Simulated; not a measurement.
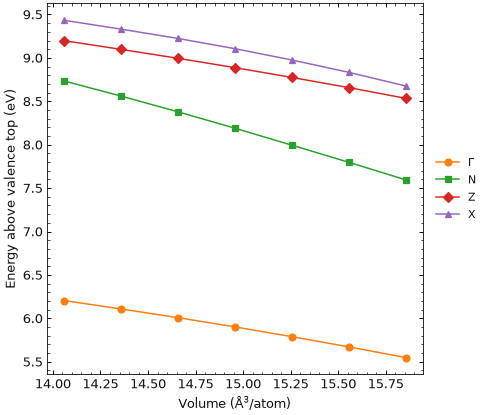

Lowest conduction level at each named k point, counted from the valence-band top at Γ. In reduced coordinates of the cell that was run, N is (0, 0.5, 0), Z is (0.5, 0.5, −0.5) and X is (0, 0, 0.5).

System: SiO₂, space group I-42d (No. 122), 6 atoms in the primitive cell. The cell is scaled at fixed shape and fractional positions. At 14.96 Å³/atom, a = 4.955 Å, c = 7.311 Å (tetragonal axes). Method: PBEsol, all-electron LAPW, no spin polarisation, no spin-orbit coupling, 8×8×8 k mesh, Fermi-Dirac smearing of 0.05 eV.

Question: How does each level move from 14.06 Å³/atom to 15.85 Å³/atom?

Answer: Γ falls by 0.65 eV, N falls by 1.13 eV, Z falls by 0.66 eV and X falls by 0.75 eV.

Question: Which of these conduction levels is lowest, and does that change?

Answer: The lowest is the one at Γ, over the whole range, so among these points the gap stays direct.

Question: What are the deformation potentials dE/d ln V?

Answer: Straight lines against ln V have slopes of −5.5 eV at Γ, −9.5 eV at N, −5.5 eV at Z and −6.3 eV at X. The points bend away from straight lines by up to 0.04 eV, so these are means over the range.

The values:
| volume | Γ (eV) | N (eV) | Z (eV) | X (eV) | pressure (GPa) |
| --- | --- | --- | --- | --- | --- |
| 14.06 Å³/atom | 6.20 | 8.73 | 9.20 | 9.43 | 13.9 |
| 14.36 Å³/atom | 6.11 | 8.56 | 9.10 | 9.33 | 9.6 |
| 14.66 Å³/atom | 6.01 | 8.38 | 8.99 | 9.22 | 5.7 |
| 14.96 Å³/atom | 5.90 | 8.19 | 8.89 | 9.11 | 2.1 |
| 15.26 Å³/atom | 5.79 | 8.00 | 8.78 | 8.98 | −1.0 |
| 15.55 Å³/atom | 5.67 | 7.80 | 8.66 | 8.83 | −3.9 |
| 15.85 Å³/atom | 5.55 | 7.60 | 8.54 | 8.68 | −6.5 |

LDA, GGA and most meta-GGA functionals understate gaps. The usual form of SiO2 is α-quartz.

Run times: 7 timed runs behind this (PBEsol single point; inputs of 6 atoms) needed 51 to 55 s of wall time each (median 53 s), on 4 threads of Intel Xeon Platinum 8259CL (Skylake/Cascade Lake). Launch command: `dft run input.yaml --threads 4 --pin off --max-ram 12288MiB --backend cpu --events-out ev --progress --plain --runs-dir out`. The hosts were shared, so the times are rough. The program was a development build.
